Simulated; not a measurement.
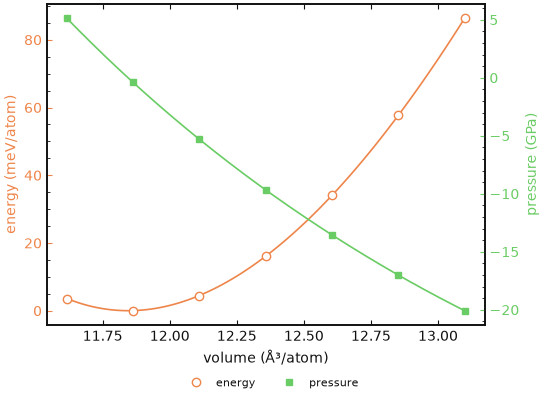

The plot gives the computed energy and pressure against volume for TaCo₃, space group Pm-3m (No. 221).

Structure:
```cif
data_structure
_symmetry_space_group_name_H-M 'P 1'
_symmetry_Int_Tables_number 1
_cell_length_a 3.6700
_cell_length_b 3.6700
_cell_length_c 3.6700
_cell_angle_alpha 90.000
_cell_angle_beta 90.000
_cell_angle_gamma 90.000
_cell_volume 49.43
loop_
_atom_site_label
_atom_site_type_symbol
_atom_site_fract_x
_atom_site_fract_y
_atom_site_fract_z
_atom_site_occupancy
Ta1 Ta 0.00000 0.00000 0.00000 1
Co1 Co 0.50000 0.50000 0.00000 1
Co2 Co 0.50000 0.00000 0.50000 1
Co3 Co 0.00000 0.50000 0.50000 1
```

Computed with an electronic-structure code: plane-wave DFT, collinear spins; energies at scaled volumes of the given cell, shape and fractions fixed, counted from the fit's minimum, third-order Birch-Murnaghan fit. Level: r2SCAN, collinear spin.

| setting | value |
| --- | --- |
| k mesh | 7×7×7 |
| occupations | Fermi–Dirac |
| smearing width | 0.05 eV |
| potentials | built-in PAW |
| wave cutoff | 500 eV |
| density cutoff | 2000 eV |

**Give the fitted equation-of-state parameters.**

A third-order Birch–Murnaghan fit gives V0 = 11.85 Å³/atom, B0 = 252 GPa and B′ = 4.6.

**How does the pressure vary with volume?**

It falls from 5.13 GPa at volume 11.62 Å³/atom to −20.08 GPa at 13.10 Å³/atom, and changes sign near 11.85 Å³/atom.

Limits of the calculation: state may lie high.

Run time: the r2SCAN equation of state behind this (4 atoms in its input) took 90 s of wall time on 2 threads of AMD EPYC 7R13 (Zen 3). The host was shared, and the program was a development build.
